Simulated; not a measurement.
Start from this file.

```
Os
1.0
     2.83316    0.00000    0.00000
     0.00000    2.83316    0.00000
     0.00000    0.00000    3.89000
Os
2
Direct
  0.00000 0.00000 0.00000
  0.50000 0.50000 0.50000
```

### What crystal do these data define?

The element is osmium. The atoms follow space group I4/mmm (No. 139); the Bravais lattice is body-centred tetragonal. The cell holds two atoms. Os is surrounded by twelve Os in a cuboctahedral arrangement at 2.79 to 2.83 Å. The bonds build a three-dimensional framework.

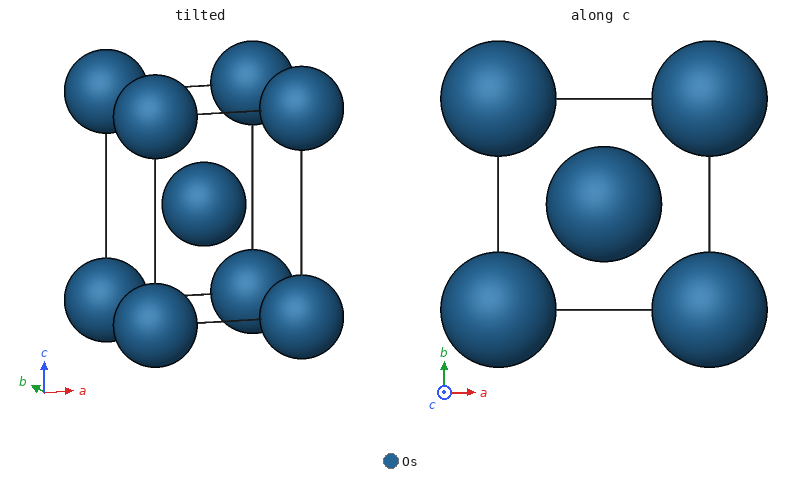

The crystal in a spheres-only representation, seen slightly off an axis and along the c axis. The wireframe shows the conventional unit cell.

Origin of the cell: a structure as deposited in the Crystallography Open Database. The cell was then strained or its atoms displaced on purpose. It went into a calculation with the program.

At this level of theory the cell isn't at rest (stretched, at -27 GPa), so its distances can differ from those at equilibrium, the more so the softer the solid.

The run behind this took 22 s of wall time on one thread of Intel Xeon Platinum 8488C (Sapphire Rapids), with a peak memory of 0.52 GiB. The command was `dft run input.yaml --threads 1 --pin off --max-ram 3072MiB --backend cpu --events-out ev --progress --plain --runs-dir out`. The host was shared with other jobs. The program was a development build.
